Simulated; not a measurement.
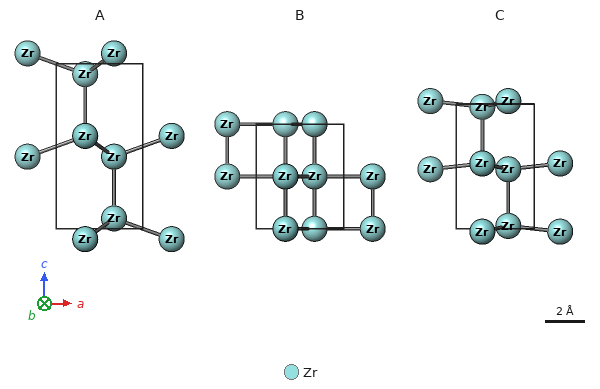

3 geometries from one relaxation of solid Zr (a generated structure, set up in P6_3/mmc), in shuffled order. The picture is a ball-and-stick view of the cell of the calculation, seen along the b axis.

Case: Ge → Zr on all its sites, cell and atoms relaxed.

Computed with DFT r2SCAN, scalar-relativistic, plane waves, PAW. Settings: plane-wave cutoff 500 eV; k-point mesh 12 × 12 × 6; occupations gaussian; smearing width 0.1 eV; no spin polarisation; cell and atoms relaxed; force threshold 0.01 eV/Å; at most 60 steps.

Question: Put them in the order of the run, from the start to the converged end.

Answer: A, C, B. They are steps 0, 5, 13, at +1485 meV per atom, +456 meV per atom relative to the last. After 11 accepted moves (13 points after the start) the energy has fallen by 1485 meV per atom. Largest force component: 0.15 eV/Å at the start, 0.00064 eV/Å at the end. The pressure goes from −5.99 to −0.01 GPa. The line search rejected the trial step at point 9 of the run, counted from 0. At 1 point the geometry stayed and the basis and grid were re-selected for the new cell (energy shift of 1.6 meV per atom at most each time). The largest moves relative to the cell, 0.34 Å, are those of Zr atoms. Cell: a = b 5.168 → 5.213 Å (+0.9 %), c 8.540 → 5.413 Å (−36.6 %). Volume −35.5 %. Among the contacts that change: Zr–Zr 5.346 → 2.706 Å, Zr–Zr 3.194 → 2.706 Å, Zr–Zr 3.172 → 3.010 Å. New near contacts form, among them: Zr–Zr (5.35 → 2.71 Å). Among the angles between lasting bonds that change: Zr–Zr–Zr 109.8° → 90.0°, Zr–Zr–Zr 109.1° → 120.0°. The space group (tolerance 0.01 Å) goes from P6_3/mmc (No. 194) to P6/mmm (No. 191). Cost: 17 min on 1 thread of Arm Neoverse V1, with other jobs on the host, peak memory 1.1 GiB.
